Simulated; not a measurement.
## Run report: GeSi$_{6}$, geometry relaxation (part 1 of 3)

The run: geometry relaxation of GeSi$_{6}$ (slab, 7 atoms in the cell). Method and program: DFT PBEsol, scalar-relativistic, plane waves, PAW, spin-polarised.

The structure derives from an entry of the Crystallography Open Database. The input holds or restrains some coordinates. It belongs to a series of runs on one base structure; here: Ge put at a top Si site. Figures and captions count atoms from 1; the log counts them from 0 in places.

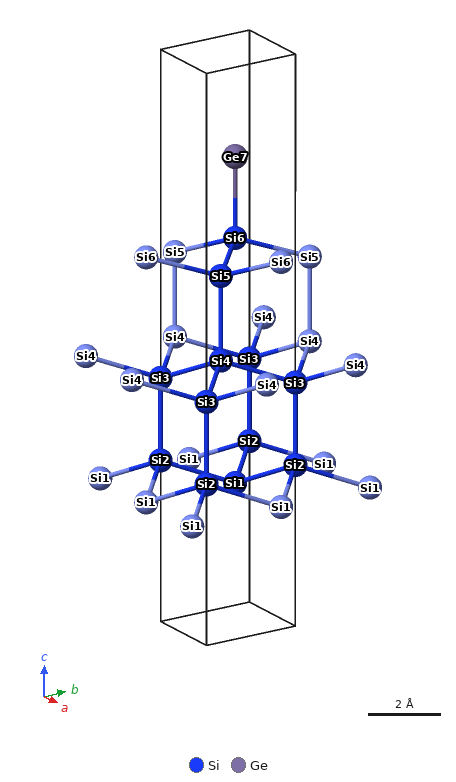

Figure 1. The starting structure (ball-and-stick view of the cell of the calculation, with the vacuum cut short, seen slightly off an axis; neighbours outside the cell are drawn fainter; atoms are numbered from 1 in the order of the input). An atom can appear more than once, as a periodic image.

The input
```yaml
crystal:
  lattice:
    - [3.8417168269, 0.0, 0.0]
    - [-1.9208584135, 3.3270243663, 0.0]
    - [0.0, 0.0, 26.0576844717]
  atoms:
    - { symbol: Si, position: [0.3333333333, 0.6666666667, 0.3261993601] }
    - { symbol: Si, position: [0.0, 0.0, 0.3562936366] }
    - { symbol: Si, position: [0.0, 0.0, 0.4465764664] }
    - { symbol: Si, position: [0.6666666667, 0.3333333333, 0.4759187087] }
    - { symbol: Si, position: [0.6666666667, 0.3333333333, 0.5684832968] }
    - { symbol: Si, position: [0.3333333333, 0.6666666667, 0.594351548] }
    - { symbol: Ge, position: [0.3333333333, 0.6666666667, 0.6833847851], spin: 2.0 }
basis:
  ecutwfc: 420
kpoints:
  mp_grid: { grid: [9, 9, 1] }
hamiltonian:
  xc: pbesol
scf:
  occupations: { method: gaussian, width: 0.05 }
output:
  forces: true
  eigenvalues: true
  populations: true
  write_density: true
  write_potential: true
  elf: true
  volumetric_format: npy
magnetization:
  spin_polarized: true
relax:
  adjacent_minimum: "off"
  f_tol: 0.03
  max_steps: 70
  constraints: [{ sites: [0, 1, 2] }]
efield:
  axis: 3
  dipole_correction: true
  ramp_width: 0.04
```

Machine: 1 thread of Arm Neoverse V2, 24 GiB of memory available, shared host.

Launch command:
```bash
dft run input.yaml --threads 1 --pin off --max-ram 2560MiB --backend cpu --events-out ev --progress --plain --runs-dir out
```

What the program printed
```
Engine: dft, aarch64-unknown-linux-gnu
Pseudopotentials: kind: paw
Pseudopotential: Si, paw, valence charge 4, recommended cutoff 420 eV (normal), Si.paw
Pseudopotential: Ge, paw, valence charge 14, recommended cutoff 420 eV (normal), Ge.paw
Functional definition: PBEsol
  exchange = pbesol_x
  correlation = pbesol_c
Crystal: 7 atoms, lattice volume = 333.056 Å³
Basis set: ecut = 420 eV, 6519 PW (Γ), exchange–correlation on 54×54×360 points (8 copies of the dense FFT grid, shifted against one another)
Bands: 27, of which v1, the nominal top of the filled ones, is band 19 counted from 1 (18 counted from 0)
Symmetry: 6 space group operations
k-points: 12 of 81 (time reversal used)
Non-local potential: Si, projectors of the file, l = 0: 2, l = 1: 2, l = 2: 2
Non-local potential: Ge, projectors of the file, l = 0: 2, l = 1: 2, l = 2: 3, l = 3: 1
PAW form: soft (Blöchl's): semilocal exchange-correlation on the pseudo side does not see the compensation charge
PAW frozen core: Si, regenerated for the run's functional, and the local potential with it (the file was generated under x = pbe(κ = 0.804, μ = 0.2195149727645171), c = pbe(β = 0.06672455060314922))
PAW frozen core: Ge, regenerated for the run's functional, and the local potential with it (the file was generated under x = pbe(κ = 0.804, μ = 0.2195149727645171), c = pbe(β = 0.06672455060314922))
PAW one-centre angular grid: Si, 110 points (default); XC on 64 Gauss nodes
PAW one-centre angular grid: Ge, 590 points (default); XC on 64 Gauss nodes
Initial density: superposition of atomic densities (neutral atoms: chi_scale 0, normalization atom)
Starting moments: Σ|m| = 2 μB on 1 of 7 sites
Initial wavefunctions: pseudopotential atomic-orbital guess
Functional: x = pbesol(κ = 0.804, μ = 0.12345679012345678), c = pbesol(β = 0.046)
SCF iter   1: F=—  HF=-7979.647041 eV  |F-HF|=—  |Δ(HF+E_count)|=         —  Δρ=5.31e-2 (↑5.31e-2 ↓5.15e-2)  dr2=9.75e0  dr2_m=7.73e0  M=0.485 μB ∫|m|=0.498 μB  β_m=0.30  ethr=3.10e-3  p=-0.000 e·Å  D=-3.65e-6 V/Å  ΔV_dip=0.00 eV  dr2_dipole=3.15e0  V_vac-E_F(+/−)=6.21/6.21 eV  ⟨swp⟩=9.5  Hψ=4070  notcnv=0  defer=1
efield: sawtooth ramp at fractional position 0.9848 (placed from the atoms, in the widest stretch of the axis that holds none; the zero of the levels goes with the place), width 0.0400; the density the first Hamiltonian is built on has a dipole p = -0.000 e·Å; the dipole correction subtracts the counter field D = -3.65e-6 V/Å, which shifts the + side's vacuum level by +0.00 eV against the − side's; the planar-averaged density in the ramp window peaks in size at 7.4e-6 e/Å³
preconditioner: auto → LDOS  [metal: Δε(μ)=0.017 eV  Ē_g=7.666 eV  σ=0.050 eV  W_gap=0.18  n_scr=20 (ndim 8)  ℏωp=10.8 eV  f_vac=0.481  D(μ)=7.56/eV (n_scr^D=58)]
spin=Collinear: LDOS preconditioning applied to the charge; magnetization (m = ρ↑ − ρ↓) channel mixes plain (no charge-response kernel on spin).
SCF iter   2: F=—  HF=-7979.527773 eV  |F-HF|=—  |Δ(HF+E_count)|=   1.19e-1  Δρ=3.74e-2 (↑3.74e-2 ↓3.64e-2)  dr2=4.66e0  dr2_m=3.84e0  M=0.469 μB ∫|m|=0.480 μB  β_m=0.30  ethr=3.10e-3  p=0.008 e·Å  D=4.27e-3 V/Å  ΔV_dip=-0.11 eV  dr2_dipole=9.29e-1  V_vac-E_F(+/−)=5.96/6.07 eV  ⟨swp⟩=1.0  Hψ=840  notcnv=0  defer=2  κ⁻¹=1.0e0(r=1)
SCF iter   3: F=—  HF=-7979.273291 eV  |F-HF|=—  |Δ(HF+E_count)|=   2.54e-1  Δρ=2.54e-2 (↑2.54e-2 ↓2.53e-2)  dr2=1.38e0  dr2_m=1.92e0  M=0.413 μB ∫|m|=0.425 μB  β_m=0.30  ethr=3.10e-3  p=0.016 e·Å  D=8.89e-3 V/Å  ΔV_dip=-0.23 eV  dr2_dipole=2.63e-2  V_vac-E_F(+/−)=5.53/5.76 eV  ⟨swp⟩=2.8  Hψ=981  notcnv=0  defer=2  κ⁻¹=1.5e-2(r=2)
SCF iter   4: F=—  HF=-7979.275008 eV  |F-HF|=—  |Δ(HF+E_count)|=   1.72e-3  Δρ=1.80e-2 (↑1.79e-2 ↓1.80e-2)  dr2=6.25e-1  dr2_m=9.61e-1  M=0.416 μB ∫|m|=0.427 μB  β_m=0.30  ethr=3.10e-3  p=0.014 e·Å  D=7.42e-3 V/Å  ΔV_dip=-0.19 eV  dr2_dipole=8.56e-2  V_vac-E_F(+/−)=5.21/5.41 eV  ⟨swp⟩=1.2  Hψ=828  notcnv=0  defer=36  κ⁻¹=4.9e-3(r=3)
SCF iter   5: F=—  HF=-7979.286761 eV  |F-HF|=—  |Δ(HF+E_count)|=   1.18e-2  Δρ=1.27e-2 (↑1.27e-2 ↓1.27e-2)  dr2=2.34e-1  dr2_m=4.79e-1  M=0.464 μB ∫|m|=0.473 μB  β_m=0.30  ethr=1.64e-3  p=-0.010 e·Å  D=-5.60e-3 V/Å  ΔV_dip=0.15 eV  dr2_dipole=1.05e-1  V_vac-E_F(+/−)=5.17/5.03 eV  ⟨swp⟩=2.5  Hψ=829  notcnv=0  defer=42  κ⁻¹=2.1e-4(r=4)
SCF iter   6: F=—  HF=-7979.300442 eV  |F-HF|=—  |Δ(HF+E_count)|=   1.37e-2  Δρ=9.27e-3 (↑8.89e-3 ↓9.27e-3)  dr2=1.87e-1  dr2_m=2.43e-1  M=0.572 μB ∫|m|=0.577 μB  β_m=0.30  ethr=6.17e-4  p=-0.036 e·Å  D=-1.93e-2 V/Å  ΔV_dip=0.50 eV  dr2_dipole=1.03e-1  V_vac-E_F(+/−)=5.26/4.76 eV  ⟨swp⟩=1.9  Hψ=697  notcnv=0  defer=46  κ⁻¹=6.6e-5(r=5)
SCF iter   7: F=—  HF=-7979.319628 eV  |F-HF|=—  |Δ(HF+E_count)|=   1.92e-2  Δρ=6.81e-3 (↑6.31e-3 ↓6.81e-3)  dr2=2.21e-1  dr2_m=1.26e-1  M=0.683 μB ∫|m|=0.687 μB  β_m=0.30  ethr=4.91e-4  p=-0.048 e·Å  D=-2.59e-2 V/Å  ΔV_dip=0.68 eV  dr2_dipole=1.28e-1  V_vac-E_F(+/−)=5.28/4.61 eV  ⟨swp⟩=1.0  Hψ=632  notcnv=0  defer=46  κ⁻¹=4.4e-5(r=6)
SCF iter   8: F=—  HF=-7979.335925 eV  |F-HF|=—  |Δ(HF+E_count)|=   1.63e-2  Δρ=4.77e-3 (↑4.63e-3 ↓4.77e-3)  dr2=7.69e-2  dr2_m=6.56e-2  M=0.743 μB ∫|m|=0.748 μB  β_m=1.20  ethr=4.91e-4  p=-0.064 e·Å  D=-3.46e-2 V/Å  ΔV_dip=0.90 eV  dr2_dipole=3.23e-2  V_vac-E_F(+/−)=5.38/4.48 eV  ⟨swp⟩=1.6  Hψ=751  notcnv=0  defer=46
Mixer restart at iter 8: flushing history
spin-set hold released at iteration 8 (site moments contracting): the magnetisation degrees of freedom join the quasi-Newton model from the next iteration; the mixer history was flushed
SCF iter   9: F=—  HF=-7979.350629 eV  |F-HF|=—  |Δ(HF+E_count)|=   1.47e-2  Δρ=1.39e-3 (↑9.86e-4 ↓1.39e-3)  dr2=4.44e-2  dr2_m=3.15e-3  M=0.807 μB ∫|m|=0.822 μB  β_m=0.31  ethr=2.02e-4  p=-0.061 e·Å  D=-3.32e-2 V/Å  ΔV_dip=0.86 eV  dr2_dipole=1.54e-2  V_vac-E_F(+/−)=5.41/4.54 eV  ⟨swp⟩=2.8  Hψ=1027  notcnv=0  defer=46
density mixer auto → msr1: a metal under ldos (density of states about μ 0.73 of a free-electron gas's, 20 screened modes)
SCF iter  10: F=—  HF=-7979.363179 eV  |F-HF|=—  |Δ(HF+E_count)|=   1.26e-2  Δρ=1.23e-3 (↑1.07e-3 ↓1.23e-3)  dr2=2.22e-2  dr2_m=3.46e-3  M=0.807 μB ∫|m|=0.826 μB  β_m=0.65  ethr=1.17e-4  p=-0.058 e·Å  D=-3.16e-2 V/Å  ΔV_dip=0.82 eV  dr2_dipole=7.56e-3  V_vac-E_F(+/−)=5.40/4.58 eV  ⟨swp⟩=1.3  Hψ=646  notcnv=0  defer=46
SCF iter  11: F=—  HF=-7979.379294 eV  |F-HF|=—  |Δ(HF+E_count)|=   1.61e-2  Δρ=1.15e-4 (↑7.21e-5 ↓1.15e-4)  dr2=5.21e-4  dr2_m=1.96e-5  M=0.797 μB ∫|m|=0.822 μB  β_m=0.69  ethr=5.83e-5  p=-0.051 e·Å  D=-2.75e-2 V/Å  ΔV_dip=0.72 eV  dr2_dipole=2.27e-4  V_vac-E_F(+/−)=5.39/4.67 eV  ⟨swp⟩=2.2  Hψ=791  notcnv=0  defer=47
SCF iter  12: F=—  HF=-7979.379375 eV  |F-HF|=—  |Δ(HF+E_count)|=   8.10e-5  Δρ=5.34e-5 (↑3.50e-5 ↓5.34e-5)  dr2=4.40e-5  dr2_m=4.73e-6  M=0.793 μB ∫|m|=0.820 μB  β_m=0.79  ethr=1.37e-6  p=-0.050 e·Å  D=-2.72e-2 V/Å  ΔV_dip=0.71 eV  dr2_dipole=2.22e-5  V_vac-E_F(+/−)=5.39/4.68 eV  ⟨swp⟩=2.4  Hψ=991  notcnv=0  defer=47
SCF iter  13: F=—  HF=-7979.379401 eV  |F-HF|=—  |Δ(HF+E_count)|=   2.56e-5  Δρ=2.86e-5 (↑2.86e-5 ↓2.71e-5)  dr2=1.91e-5  dr2_m=1.30e-6  M=0.789 μB ∫|m|=0.816 μB  β_m=0.66  ethr=5.92e-8  p=-0.050 e·Å  D=-2.74e-2 V/Å  ΔV_dip=0.71 eV  dr2_dipole=7.65e-8  V_vac-E_F(+/−)=5.39/4.67 eV  ⟨swp⟩=22.6  Hψ=7441  notcnv=0
SCF iter  14: F=—  HF=-7979.379400 eV  |F-HF|=—  |Δ(HF+E_count)|=   1.09e-6  Δρ=2.00e-5 (↑1.63e-5 ↓2.00e-5)  dr2=2.32e-6  dr2_m=9.58e-7  M=0.787 μB ∫|m|=0.814 μB  β_m=0.83  ethr=5.03e-8  p=-0.050 e·Å  D=-2.73e-2 V/Å  ΔV_dip=0.71 eV  dr2_dipole=1.21e-6  V_vac-E_F(+/−)=5.39/4.68 eV  ⟨swp⟩=13.3  Hψ=5614  notcnv=0
SCF iter  15: F=—  HF=-7979.379406 eV  |F-HF|=—  |Δ(HF+E_count)|=   6.34e-6  Δρ=1.33e-5 (↑1.16e-5 ↓1.33e-5)  dr2=9.17e-7  dr2_m=4.40e-7  M=0.783 μB ∫|m|=0.811 μB  β_m=0.89  ethr=6.10e-9  p=-0.050 e·Å  D=-2.73e-2 V/Å  ΔV_dip=0.71 eV  dr2_dipole=1.13e-8  V_vac-E_F(+/−)=5.39/4.67 eV  ⟨swp⟩=12.9  Hψ=5410  notcnv=0
SCF iter  16: F=—  HF=-7979.379410 eV  |F-HF|=—  |Δ(HF+E_count)|=   3.67e-6  Δρ=7.79e-6 (↑7.79e-6 ↓6.70e-6)  dr2=3.81e-7  dr2_m=1.35e-7  M=0.779 μB ∫|m|=0.808 μB  β_m=0.84  ethr=2.41e-9  p=-0.050 e·Å  D=-2.73e-2 V/Å  ΔV_dip=0.71 eV  dr2_dipole=3.78e-8  V_vac-E_F(+/−)=5.39/4.68 eV  ⟨swp⟩=12.8  Hψ=5377  notcnv=0
SCF iter  17: F=-7979.379411 eV  HF=-7979.379411 eV  |F-HF|=3.17e-7  |Δ(HF+E_count)|=   1.24e-6  Δρ=3.23e-6 (↑3.23e-6 ↓2.30e-6)  dr2=2.66e-7  dr2_m=1.65e-8  M=0.776 μB ∫|m|=0.806 μB  ethr=1.00e-9  p=-0.050 e·Å  D=-2.73e-2 V/Å  ΔV_dip=0.71 eV  dr2_dipole=1.14e-7  V_vac-E_F(+/−)=5.39/4.67 eV  ⟨swp⟩=12.0  Hψ=5124  notcnv=0
SCF 1 converged in 17 iterations: F = -7979.379411 eV  dr2 = 2.66e-7
  greatest PAW one-centre occupation: 0.998 electrons in one spin orbital (limit 2), on the Ge atom at site 6 (counted from 0), in its partial waves of l = 2
relax step   1: F+E_penalty+E_count = -7979.37941063 eV  Δ(F+E_penalty+E_count) = +0.000e0 eV  max|allowed force component| = 1.109e0 eV/Å  Δτ_max = 0.0000 Å  (17 SCF iters, dr2 threshold 2.25e-5 eV, accepted)
Initial density: handed on by an earlier stage of this run
Starting moments: Σ|m| = 2 μB on 1 of 7 sites; this step starts from the density that it was given
Initial wavefunctions: those handed on with the density
iter 1 solved again at ethr=1.76e-4 eV; its pass at ethr=3.10e-3 eV (dr2=6.69e-2 eV) is discarded
```

Time and hardware: the PBEsol relaxation behind this (7 atoms in its input) took 2.4 min (wall time) on one thread of Arm Neoverse V2. The machine was shared, so the time is rough. The program was a development build.
